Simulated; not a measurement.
Input of the run:

```
crystal:
  lattice:
    - [3.0806203227, 0.0, 0.0]
    - [-1.5403101613, 2.6678954589, 0.0]
    - [0.0, 0.0, 25.7594609114]
  atoms:
    - { symbol: C, position: [0.0, 0.0, 0.3299758496] }
    - { symbol: Si, position: [0.3333333333, 0.6666666667, 0.3543874238] }
    - { symbol: C, position: [0.3333333333, 0.6666666667, 0.4276221462] }
    - { symbol: Si, position: [0.6666666667, 0.3333333333, 0.4500812338] }
    - { symbol: C, position: [0.6666666667, 0.3333333333, 0.5266643796] }
    - { symbol: Si, position: [0.0, 0.0, 0.5463685728] }
    - { symbol: C, position: [0.1666666667, 0.3333333333, 0.6108109152], spin: 1.0 }
    - { symbol: H, position: [0.1666666667, 0.3333333333, 0.6535136722] }
basis:
  ecutwfc: 420
kpoints:
  mp_grid: { grid: [9, 9, 1] }
hamiltonian:
  xc: pbesol
scf:
  occupations: { method: gaussian, width: 0.05 }
output:
  forces: true
  eigenvalues: true
  populations: true
magnetization:
  spin_polarized: true
relax:
  adjacent_minimum: "off"
  f_tol: 0.03
  max_steps: 70
  constraints: [{ sites: [0, 1, 2] }]
efield:
  axis: 3
  dipole_correction: true
```

What does the potential across the slab give for the work function?

The work function is 3.57 eV at the right face and 5.91 eV at the left. The vacuum level is 2.34 eV higher at the left than at the right, so the slab carries a dipole along its normal; the ramp in the vacuum, at or near the edge of the plot, is the dipole correction that keeps each side flat. The outermost atoms are 8.6 Å apart, which leaves 17.2 Å of vacuum in a cell 25.8 Å high.

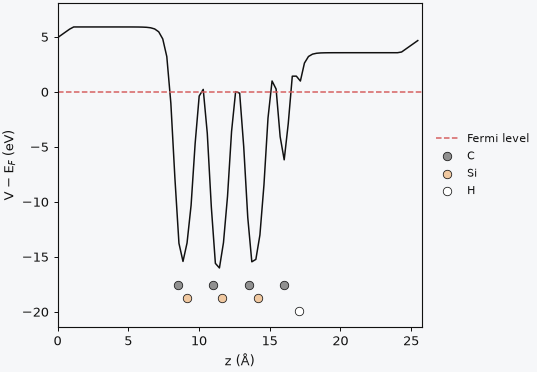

Plane-averaged electrostatic potential energy of an electron across the slab; circles at the bottom mark the heights of the atoms (positions after relaxation).

Figure made from data computed with an electronic-structure code.

Time and hardware: the PBEsol relaxation behind this (8 atoms in its input) took 4.7 min of wall time on one thread (processor not recorded). The program was a development build.
